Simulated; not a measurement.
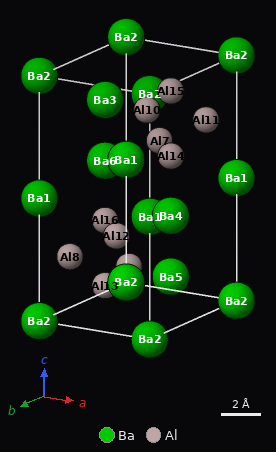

This is the input geometry for a relaxation of solid Ba₃Al₅ (built on the database_194 type). Style: spheres-only. Shown: the cell of the calculation, from a free direction.

Case: structure listed in a database for this formula (P6_3/mmc, No. 194).

Method: DFT PBE, scalar-relativistic, plane waves, PAW.

Input file:
```yaml
crystal:
  lattice:
    - [6.0752984908, 0.0, 0.0]
    - [-3.0376492454, 5.2613628286, 0.0]
    - [0.0, 0.0, 14.81157321]
  atoms:
    - { symbol: Ba, position: [0.0, 0.0, 0.5] }
    - { symbol: Ba, position: [0.0, 0.0, 0.0] }
    - { symbol: Ba, position: [0.33333333, 0.66666667, 0.8739933] }
    - { symbol: Ba, position: [0.66666667, 0.33333333, 0.3739933] }
    - { symbol: Ba, position: [0.66666667, 0.33333333, 0.1260067] }
    - { symbol: Ba, position: [0.33333333, 0.66666667, 0.6260067] }
    - { symbol: Al, position: [0.84513622, 0.69027245, 0.75] }
    - { symbol: Al, position: [0.15486378, 0.84513622, 0.25] }
    - { symbol: Al, position: [0.69027245, 0.84513622, 0.25] }
    - { symbol: Al, position: [0.30972755, 0.15486378, 0.75] }
    - { symbol: Al, position: [0.84513622, 0.15486377, 0.75] }
    - { symbol: Al, position: [0.15486377, 0.30972755, 0.25] }
    - { symbol: Al, position: [0.33333333, 0.66666667, 0.11714932] }
    - { symbol: Al, position: [0.66666667, 0.33333333, 0.61714932] }
    - { symbol: Al, position: [0.66666667, 0.33333333, 0.88285068] }
    - { symbol: Al, position: [0.33333333, 0.66666667, 0.38285068] }
basis:
  ecutwfc: 420
kpoints:
  mp_grid: { grid: [6, 6, 4] }
hamiltonian:
  xc: pbe
scf:
  occupations: { method: gaussian, width: 0.1 }
output:
  forces: true
  stress: true
  eigenvalues: true
relax:
  adjacent_minimum: "off"
  f_tol: 0.01
  max_steps: 80
  cell: { stress_tol: 0.05 }
```

Command:
```bash
dft run input.yaml --threads 1 --pin off --max-ram 2560MiB --backend cpu --events-out ev --progress --plain --runs-dir out
```

**Predict the outcome.**

The largest moves relative to the cell, 0.034 Å, are those of Al13, Al14, Al15 and Al16. Al13 goes along −c. By element the largest moves are Al 0.034 Å, Ba 0.002 Å. The volume changes by −1.1 %, with a = b 6.075 → 6.058 Å (−0.3 %), c 14.812 → 14.738 Å (−0.5 %). Near-neighbour distances that change, for instance: Ba3–Al13 3.602 → 3.551 Å, Ba1–Al14 3.913 → 3.885 Å, Ba3–Ba6 3.673 → 3.652 Å, Ba1–Al10 4.046 → 4.027 Å. The space group stays P6_3/mmc (No. 194). After 2 accepted moves (3 points after the start) the energy has fallen by 0.9 meV per atom. The largest force component goes from 0.14 to 0.0055 eV/Å. Pressure: −0.24 GPa at the start and 0.00 GPa at the end. At 1 point the geometry stayed and the basis and grid were re-selected for the new cell (energy shift of less than 0.05 meV per atom at most each time).

Cost: the PBE cell relaxation behind this (16 atoms in its input) needed 4.2 min (wall time) on one thread of Arm Neoverse V1, with a peak memory of 0.86 GiB. The host was shared, and the program was a development build.
